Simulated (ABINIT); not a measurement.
**Geometry relaxation, with input and output: TiB$_{2}$ (part 3 of 3)**

TiB$_{2}$ (3 atoms in the cell); Kohn-Sham DFT of a periodic cell, PBEsol, PseudoDojo NC SR PBEsol v0.4 stringent, no spin polarisation (ABINIT 10.8.3); cutoff 1142.88 eV, 8×8×6 k-mesh, fermi-dirac of 0.05 eV. The structure derives from an entry of the Crystallography Open Database.

## Output, continued
```
 Cartesian coordinates (xcart) [bohr]
 -4.16051928646739E-29 -4.30116146762469E-29  0.00000000000000E+00
  2.85266044327060E+00  1.64698427482011E+00  3.00987004706550E+00
  3.32222822341080E-11  3.29396854964021E+00  3.00987004706550E+00
 Reduced coordinates (xred)
 -1.16449120912643E-29 -8.70512555054498E-30  0.00000000000000E+00
  6.66666666666667E-01  3.33333333333333E-01  5.00000000000000E-01
  3.33333333333333E-01  6.66666666666667E-01  5.00000000000000E-01
 Cartesian forces (fcart) [Ha/bohr]; max,rms= 3.17896E-29 1.48321E-29 (free atoms)
  1.57317778539094E-29 -9.08274617894012E-30 -0.00000000000000E+00
 -7.86588892695471E-30 -2.27068654468743E-29 -0.00000000000000E+00
 -7.86588892695471E-30  3.17896116258144E-29 -0.00000000000000E+00
 Gradient of E wrt nuclear positions in reduced coordinates (gred)
 -8.97548407718129E-29  8.97548407718129E-29 -0.00000000000000E+00
  4.48774203859065E-29  8.97548407718129E-29  0.00000000000000E+00
  4.48774203859065E-29 -1.79509681543626E-28 -0.00000000000000E+00
 Scale of Primitive Cell (acell) [bohr]
  5.70532088650797E+00  5.70532088648519E+00  6.01974009413100E+00
 Real space primitive translations (rprimd) [bohr]
  5.70532088650797E+00  0.00000000000000E+00  0.00000000000000E+00
 -2.85266044320415E+00  4.94095282446032E+00  0.00000000000000E+00
  0.00000000000000E+00  0.00000000000000E+00  6.01974009413100E+00
 Unitary Cell Volume (ucvol) [Bohr^3]=  1.69694795844813E+02
 Angles (23,13,12)= [degrees]
  9.00000000000000E+01  9.00000000000000E+01  1.19999999999554E+02
 Lengths [Bohr]
  5.70532088650797E+00  5.70532088648519E+00  6.01974009413100E+00
 Stress tensor in cartesian coordinates (strten) [Ha/bohr^3]
 -8.12114264276201E-07 -1.33468165535083E-13  0.00000000000000E+00
 -1.33468165535083E-13 -8.12114277493059E-07  0.00000000000000E+00
  0.00000000000000E+00  0.00000000000000E+00 -7.54720318121502E-07
 Total energy (etotal) [Ha]= -6.52988325175259E+01

 Difference of energy with previous step (new-old):
           Absolute (Ha)=-1.01284E-06
           Relative     =-1.55108E-08

--- Iteration: ( 6/50) Internal Cycle: (1/1)
--------------------------------------------------------------------------------

---SELF-CONSISTENT-FIELD CONVERGENCE--------------------------------------------

--- !BeginCycle
iteration_state: {dtset: 1, itime: 6, icycle: 1, }
solver: {iscf: 7, nstep: 80, nline: 4, wfoptalg: 0, }
tolerances: {tolvrs: 1.00E-12, }
...

     iter   Etot(hartree)      deltaE(h)  residm     vres2
 ETOT  1  -65.298832231761    -6.530E+01 6.582E-05 2.289E-03
 ETOT  2  -65.298831902288     3.295E-07 6.229E-05 4.882E-03
 ETOT  3  -65.298832523112    -6.208E-07 9.173E-05 1.650E-07
 ETOT  4  -65.298832523469    -3.566E-10 5.932E-05 1.152E-08
 ETOT  5  -65.298832523473    -4.235E-12 8.874E-05 5.804E-09
 ETOT  6  -65.298832523474    -1.279E-12 5.511E-05 1.171E-10
 ETOT  7  -65.298832523474     2.842E-13 9.203E-05 4.276E-11
 ETOT  8  -65.298832523475    -5.400E-13 3.097E-05 7.244E-13

 At SCF step    8       vres2   =  7.24E-13 < tolvrs=  1.00E-12 =>converged.

 Cartesian components of stress tensor (hartree/bohr^3)
  sigma(1 1)= -3.43657000E-08  sigma(3 2)=  0.00000000E+00
  sigma(2 2)= -3.43657132E-08  sigma(3 1)=  0.00000000E+00
  sigma(3 3)= -8.30916686E-08  sigma(2 1)= -1.33456640E-13

--- !ResultsGS
iteration_state: {dtset: 1, itime: 6, icycle: 1, }
comment   : Summary of ground state results
lattice_vectors:
- [  5.7054713,   0.0000000,   0.0000000, ]
- [ -2.8527356,   4.9410831,   0.0000000, ]
- [  0.0000000,   0.0000000,   6.0199162, ]
lattice_lengths: [   5.70547,    5.70547,    6.01992, ]
lattice_angles: [ 90.000,  90.000, 120.000, ] # degrees, (23, 13, 12)
lattice_volume:   1.6970871E+02
convergence: {deltae: -5.400E-13, res2:  7.244E-13, residm:  3.097E-05, diffor: null, }
etotal    :  -6.52988325E+01
entropy   :   0.00000000E+00
fermie    :   4.44238459E-01
cartesian_stress_tensor: # hartree/bohr^3
- [ -3.43657000E-08,  -1.33456640E-13,   0.00000000E+00, ]
- [ -1.33456640E-13,  -3.43657132E-08,   0.00000000E+00, ]
- [  0.00000000E+00,   0.00000000E+00,  -8.30916686E-08, ]
pressure_GPa:   1.4889E-03
xred      :
- [ -9.7313E-30,  -1.0581E-29,   0.0000E+00, Ti]
- [  6.6667E-01,   3.3333E-01,   5.0000E-01,  B]
- [  3.3333E-01,   6.6667E-01,   5.0000E-01,  B]
cartesian_forces: # hartree/bohr
- [ -0.00000000E+00,   2.27062669E-29,  -0.00000000E+00, ]
- [ -1.17985224E-29,  -9.30956942E-29,  -0.00000000E+00, ]
- [  1.17985224E-29,   7.03894273E-29,  -0.00000000E+00, ]
force_length_stats: {min:   2.27062669E-29, max:   9.38403613E-29, mean:   6.26393424E-29, }
...

 Integrated electronic density in atomic spheres:
 ------------------------------------------------
 Atom  Sphere_radius  Integrated_density
    1        2.00000          9.59302505
    2        2.00000          2.84362163
    3        2.00000          2.84362163

---OUTPUT-----------------------------------------------------------------------

 Cartesian coordinates (xcart) [bohr]
 -2.53374659249081E-29 -5.22800958923499E-29  0.00000000000000E+00
  2.85273564455183E+00  1.64702769230007E+00  3.00995808035074E+00
  3.32226523056665E-11  3.29405538460015E+00  3.00995808035074E+00
 Reduced coordinates (xred)
 -9.73125453587536E-30 -1.05806955840839E-29  0.00000000000000E+00
  6.66666666666667E-01  3.33333333333333E-01  5.00000000000000E-01
  3.33333333333333E-01  6.66666666666667E-01  5.00000000000000E-01
 Cartesian forces (fcart) [Ha/bohr]; max,rms= 9.30957E-29 4.00215E-29 (free atoms)
 -0.00000000000000E+00  2.27062668687511E-29 -0.00000000000000E+00
 -1.17985223600743E-29 -9.30956941617604E-29 -0.00000000000000E+00
  1.17985223600743E-29  7.03894272930093E-29 -0.00000000000000E+00
 Gradient of E wrt nuclear positions in reduced coordinates (gred)
 -0.00000000000000E+00 -1.12193550964766E-28 -0.00000000000000E+00
  6.73161305788597E-29  4.26335493666111E-28  0.00000000000000E+00
 -6.73161305788597E-29 -3.14141942701345E-28 -0.00000000000000E+00
 Scale of Primitive Cell (acell) [bohr]
  5.70547128907044E+00  5.70547128904767E+00  6.01991616070147E+00
 Real space primitive translations (rprimd) [bohr]
  5.70547128907044E+00  0.00000000000000E+00  0.00000000000000E+00
 -2.85273564448539E+00  4.94108307690022E+00  0.00000000000000E+00
  0.00000000000000E+00  0.00000000000000E+00  6.01991616070147E+00
 Unitary Cell Volume (ucvol) [Bohr^3]=  1.69708706414567E+02
 Angles (23,13,12)= [degrees]
  9.00000000000000E+01  9.00000000000000E+01  1.19999999999554E+02
 Lengths [Bohr]
  5.70547128907044E+00  5.70547128904767E+00  6.01991616070147E+00
 Stress tensor in cartesian coordinates (strten) [Ha/bohr^3]
 -3.43656999524100E-08 -1.33456639542064E-13  0.00000000000000E+00
 -1.33456639542064E-13 -3.43657131848807E-08  0.00000000000000E+00
  0.00000000000000E+00  0.00000000000000E+00 -8.30916686359040E-08
 Total energy (etotal) [Ha]= -6.52988325234747E+01

 Difference of energy with previous step (new-old):
           Absolute (Ha)=-5.94882E-09
           Relative     =-9.11015E-11

 At Broyd/MD step   6, gradients are converged :
  max grad (force/stress) = 8.3092E-06 < tolmxf= 2.0000E-05 ha/bohr (free atoms)

================================================================================

 ----iterations are completed or convergence reached----

 Mean square residual over all n,k,spin=   75.325E-09; max=  30.965E-06
 reduced coordinates (array xred) for    3 atoms
      -0.000000000000     -0.000000000000      0.000000000000
       0.666666666667      0.333333333333      0.500000000000
       0.333333333333      0.666666666667      0.500000000000
 rms dE/dt=  1.9432E-28; max dE/dt=  5.3853E-28; dE/dt below (all hartree)
    1       0.000000000000      0.000000000000      0.000000000000
    2       0.000000000000      0.000000000000      0.000000000000
    3      -0.000000000000     -0.000000000000      0.000000000000

 cartesian coordinates (angstrom) at end:
    1     -0.00000000000000    -0.00000000000000     0.00000000000000
    2      1.50960269080338     0.87156951990007     1.59280122081438
    3      0.00000000001758     1.74313903980015     1.59280122081438

 cartesian forces (hartree/bohr) at end:
    1     -0.00000000000000     0.00000000000000    -0.00000000000000
    2     -0.00000000000000    -0.00000000000000    -0.00000000000000
    3      0.00000000000000     0.00000000000000    -0.00000000000000
 frms,max,avg= 4.0021473E-29 9.3095694E-29   0.000E+00  0.000E+00  0.000E+00 h/b

 cartesian forces (eV/Angstrom) at end:
    1     -0.00000000000000     0.00000000000000    -0.00000000000000
    2     -0.00000000000000    -0.00000000000000    -0.00000000000000
    3      0.00000000000000     0.00000000000000    -0.00000000000000
 frms,max,avg= 2.0579869E-27 4.7871731E-27   0.000E+00  0.000E+00  0.000E+00 e/A
 length scales=  5.705471289070  5.705471289048  6.019916160701 bohr
              =  3.019205381589  3.019205381577  3.185602441629 angstroms
 Fermi (or HOMO) energy (hartree) =   0.44424   Average Vxc (hartree)=  -0.48010
 Eigenvalues (hartree) for nkpt=  40  k points:
 kpt#   1, nband= 13, wtk=  0.00260, kpt=  0.0000  0.0000  0.0000 (reduced coord)
  -1.63881   -0.77403   -0.76255   -0.76255   -0.05737    0.34243    0.34243    0.36088
   0.36206    0.51456    0.51456    0.58351    0.58351
      occupation numbers for kpt#   1
   2.00000    2.00000    2.00000    2.00000    2.00000    2.00000    2.00000    2.00000
   2.00000    0.00000    0.00000    0.00000    0.00000
 prteigrs : prtvol=0 or 1, do not print more k-points.

--- !EnergyTerms
iteration_state     : {dtset: 1, itime: 6, icycle: 1, }
comment             : Components of total free energy in Hartree
kinetic             :  2.76540441043998E+01
hartree             :  1.19650280410972E+01
xc                  : -1.12193197477803E+01
Ewald energy        : -5.16513200842574E+01
psp_core            :  2.24561994614872E+00
local_psp           : -4.48770733239411E+01
non_local_psp       :  5.84227461925303E-01
internal            : -6.52987936024078E+01
'-kT*entropy'       : -3.89210669452596E-05
total_energy        : -6.52988325234747E+01
total_energy_eV     : -1.77687175320790E+03
band_energy         : -5.47643156823085E+00
...

 Cartesian components of stress tensor (hartree/bohr^3)
  sigma(1 1)= -3.43657000E-08  sigma(3 2)=  0.00000000E+00
  sigma(2 2)= -3.43657132E-08  sigma(3 1)=  0.00000000E+00
  sigma(3 3)= -8.30916686E-08  sigma(2 1)= -1.33456640E-13

-Cartesian components of stress tensor (GPa)         [Pressure=  1.4889E-03 GPa]
- sigma(1 1)= -1.01107380E-03  sigma(3 2)=  0.00000000E+00
- sigma(2 2)= -1.01107419E-03  sigma(3 1)=  0.00000000E+00
- sigma(3 3)= -2.44464129E-03  sigma(2 1)= -3.92642989E-09

== END DATASET(S) ==============================================================
================================================================================

 -outvars: echo values of variables after computation  --------
            acell      5.7054712891E+00  5.7054712890E+00  6.0199161607E+00 Bohr
           etotal     -6.5298832523E+01
            fcart     -0.0000000000E+00  2.2706266869E-29 -0.0000000000E+00
                      -1.1798522360E-29 -9.3095694162E-29 -0.0000000000E+00
                       1.1798522360E-29  7.0389427293E-29 -0.0000000000E+00
            rprim      1.0000000000E+00  0.0000000000E+00  0.0000000000E+00
                      -4.9999999999E-01  8.6602540379E-01  0.0000000000E+00
                       0.0000000000E+00  0.0000000000E+00  1.0000000000E+00
           strten     -3.4365699952E-08 -3.4365713185E-08 -8.3091668636E-08
                       0.0000000000E+00  0.0000000000E+00 -1.3345663954E-13
           xangst     -1.3408009540E-29 -2.7665435311E-29  0.0000000000E+00
                       1.5096026908E+00  8.7156951990E-01  1.5928012208E+00
                       1.7580670474E-11  1.7431390398E+00  1.5928012208E+00
             xred     -9.7312545359E-30 -1.0580695584E-29  0.0000000000E+00
                       6.6666666667E-01  3.3333333333E-01  5.0000000000E-01
                       3.3333333333E-01  6.6666666667E-01  5.0000000000E-01
 Calculation completed.
```

## Trajectory as extended XYZ (Å, eV, eV/Å), 6 frames, from step=0 to step=5
```
3
Lattice="3.0292 0.0000 0.0000 -1.5146 2.6234 0.0000 0.0000 0.0000 3.2284" Properties=species:S:1:pos:R:3:forces:R:3 step=0 energy=-1776.86232
Ti    0.0000    0.0000    0.0000    0.0000   0.0000   0.0000
B     1.5146    0.8745    1.6142    0.0000   0.0000   0.0000
B     0.0000    1.7489    1.6142    0.0000   0.0000   0.0000
3
Lattice="3.0178 0.0000 0.0000 -1.5089 2.6135 0.0000 0.0000 0.0000 3.2056" Properties=species:S:1:pos:R:3:forces:R:3 step=1 energy=-1776.87032
Ti    0.0000    0.0000    0.0000    0.0000   0.0000   0.0000
B     1.5089    0.8712    1.6028    0.0000   0.0000   0.0000
B     0.0000    1.7423    1.6028    0.0000   0.0000   0.0000
3
Lattice="3.0160 0.0000 0.0000 -1.5080 2.6119 0.0000 0.0000 0.0000 3.1908" Properties=species:S:1:pos:R:3:forces:R:3 step=2 energy=-1776.87157
Ti    0.0000    0.0000    0.0000    0.0000   0.0000   0.0000
B     1.5080    0.8706    1.5954    0.0000   0.0000   0.0000
B     0.0000    1.7413    1.5954    0.0000   0.0000   0.0000
3
Lattice="3.0177 0.0000 0.0000 -1.5089 2.6134 0.0000 0.0000 0.0000 3.1868" Properties=species:S:1:pos:R:3:forces:R:3 step=3 energy=-1776.87172
Ti    0.0000    0.0000    0.0000    0.0000   0.0000   0.0000
B     1.5089    0.8711    1.5934    0.0000   0.0000   0.0000
B     0.0000    1.7423    1.5934    0.0000   0.0000   0.0000
3
Lattice="3.0191 0.0000 0.0000 -1.5096 2.6146 0.0000 0.0000 0.0000 3.1855" Properties=species:S:1:pos:R:3:forces:R:3 step=4 energy=-1776.87175
Ti    0.0000    0.0000    0.0000    0.0000   0.0000   0.0000
B     1.5096    0.8715    1.5928    0.0000   0.0000   0.0000
B     0.0000    1.7431    1.5928    0.0000   0.0000   0.0000
3
Lattice="3.0192 0.0000 0.0000 -1.5096 2.6147 0.0000 0.0000 0.0000 3.1856" Properties=species:S:1:pos:R:3:forces:R:3 step=5 energy=-1776.87175
Ti    0.0000    0.0000    0.0000    0.0000   0.0000   0.0000
B     1.5096    0.8716    1.5928    0.0000   0.0000   0.0000
B     0.0000    1.7431    1.5928    0.0000   0.0000   0.0000
```

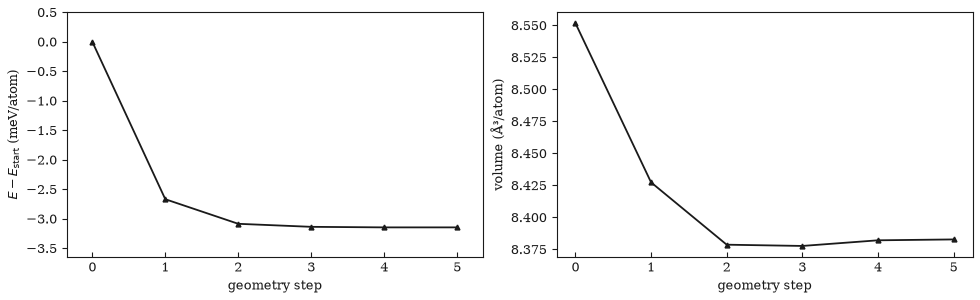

**Figure 1.** Progress of the relaxation, step by step (steps are counted from 0).

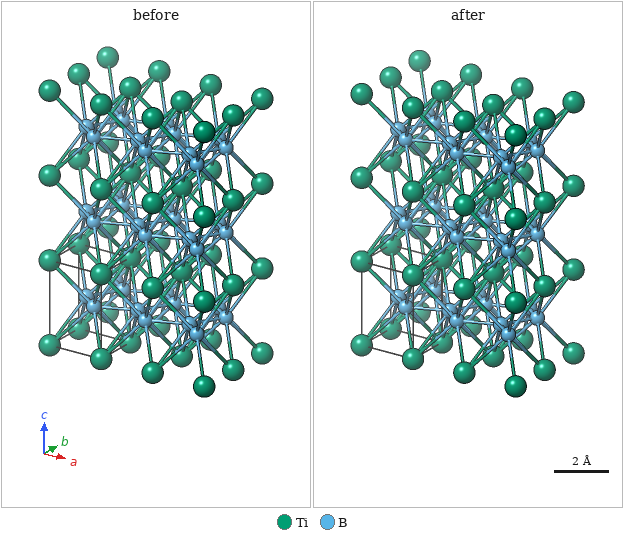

**Figure 2.** Before (left) and after (right) the relaxation, at one scale (ball-and-stick view of the cell of the calculation, repeated 3 × 2 × 3, seen slightly off an axis). No atom moves by more than 0.005 Å relative to the cell. The drawn cell changes as follows: a = b 3.029 → 3.019 Å (−0.3 %), c 3.228 → 3.186 Å (−1.3 %); the volume changes by −2.0 %. Distances before and after: Ti1–B2 2.380 → 2.361 Å, B2–B3 1.749 → 1.743 Å. The space group stays P6/mmm (No. 191). After 5 geometry steps the energy has fallen by 3.1 meV per atom. All forces vanish by symmetry, so only the cell relaxes. (Atoms are counted from 1 in the order of the input.)

The run was set up as follows.

## The input
```
pp_dirpath "./"
pseudos "Ti.upf, B.upf"

acell 5.7243583767 5.7243583766 6.1007918207
rprim
     1.0000000000     0.0000000000     0.0000000000
    -0.5000000000     0.8660254038     0.0000000000
     0.0000000000     0.0000000000     1.0000000000
ntypat 2
znucl 22 5
natom 3
typat 1 2 2
chkprim 0
chksymtnons 0
tolsym 1.0e-6
xred
            0.0            0.0            0.0
            2/3            1/3            1/2
            1/3            2/3            1/2

ecut 1142.878222 eV
ecutsm 0.5

kptopt 1
ngkpt 8 8 6
nshiftk 1
shiftk 0.0 0.0 0.0

ixc -116133

nband 13
occopt 3
tsmear 0.05 eV

nstep 80
tolvrs 1.0e-12

iomode 3
prteig 0
prtebands 0
prtwf 0
prtden 0

ionmov 2
optcell 2
ntime 50
tolmxf 2.0e-5
dilatmx 1.08
```

Command:
```bash
abinit run.abi > log 2>&1
```

## Key numbers

```tsv
quantity	value
outcome	converged
space group (tolerance 0.01 Å)	P6/mmm (191)
electrons treated	18
free energy	−1776.8718 eV
Fermi energy	12.088 eV
gap on the k-point mesh	none (metallic)
pressure	0.00 GPa
final volume	25.15 Å³
largest force (length of the vector) at the end	under 0.001 eV/Å
final cell	a = 3.019 Å, b = 3.019 Å, c = 3.186 Å, α = 90.00°, β = 90.00°, γ = 120.00°
hardware	1 thread of Arm Neoverse V2, 24 GiB of memory available, shared host
wall time	3.6 min
peak memory	0.1 GiB
```
